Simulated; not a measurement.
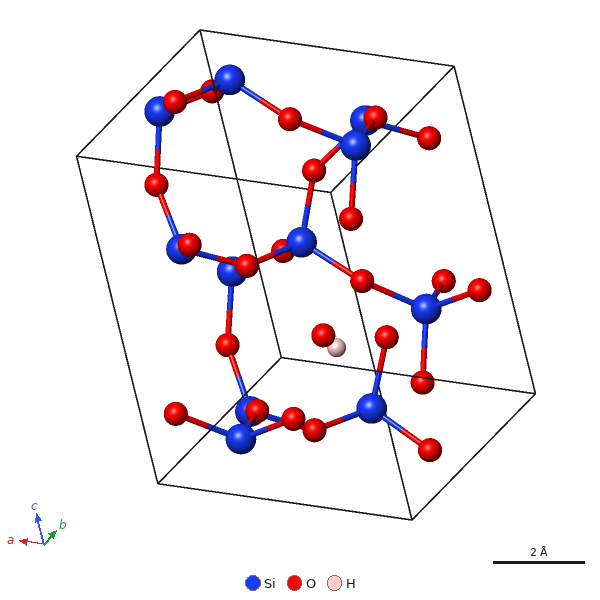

The crystal in a ball-and-stick representation, seen from a general direction. The frame is the supercell; atoms at its boundary are shown with their periodic copies. The host is SiO$_{2}$, in a cell of 27 sites, and the cell is neutral.

### What kind of defect was put in?

An interstitial hydrogen atom. It has no bonds drawn to it.

Run with DFT PBE, scalar-relativistic, plane waves, PAW and these settings: wavefunction cutoff 420 eV, 2×2×2 k-mesh, Gaussian smearing of 0.01 eV, collinear spins.

### Does the defective cell carry a moment?

Yes, a net moment of 1.0 μB per cell in this solution.

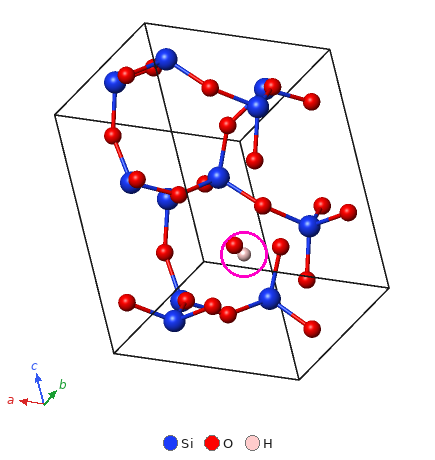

The same cell with a ring at the defect's site.

The atoms were relaxed in the host's cell with the program, DFT PBE, scalar-relativistic, plane waves, PAW.

Time and hardware: the PBE relaxation behind this (28 atoms in its input) took 1.7 min of wall time on 4 threads of Arm Neoverse V2, with a peak memory of 1 GiB. The machine was shared, so the time is rough. The program was a development build.
